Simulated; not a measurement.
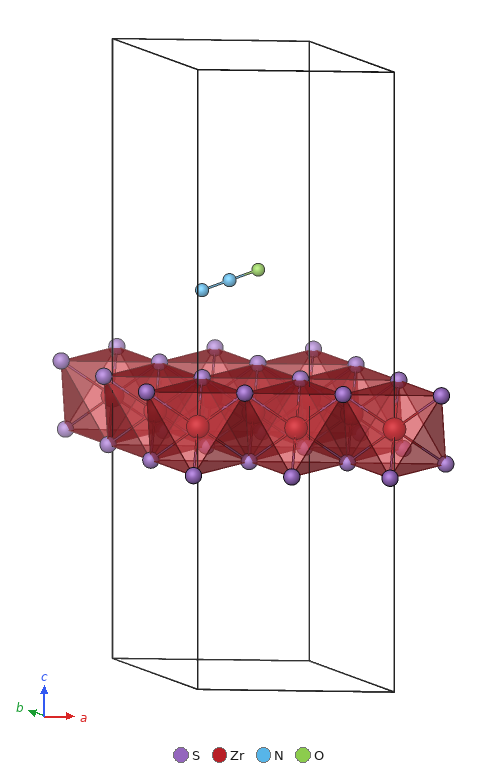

Crystal structure, polyhedral style, seen from the side at a slight tilt. Thin lines show the simulation cell, with boundary atoms drawn in all their periodic places. Some neighbours outside the box are added.

Zr₄S₈N₂O, a = 7.27 Å, b = 7.27 Å, c = 23.21 Å, α = 90.00°, β = 90.00°, γ = 120.00°.

Run with an electronic-structure code, DFT PBE+D3(BJ), scalar-relativistic, plane waves, PAW and these settings: 420 eV cutoff, k-points on a 3×3×1 grid, Gaussian smearing of 0.05 eV, no spin polarisation.

**How large a gap does the method give, if there is one?**

A semiconductor at this level, with a gap of 1.06 eV on the k-mesh (the true edges may lie between mesh points, so the gap can be somewhat smaller).

Its origin is a structure based on an entry of the Crystallography Open Database, from which, or from its relaxed cell, a slab was cut and an adsorbate added. The atoms were relaxed in a fixed cell with DFT PBE+D3(BJ), scalar-relativistic, plane waves, PAW, but for four held in place.

The PBE+D3(BJ) relaxation behind this (15 atoms in its input) needed 6.4 min of wall time on 2 threads of Intel Xeon 6975P-C (Granite Rapids), with a peak memory of 1.5 GiB. The host was shared, and the program was a development build.
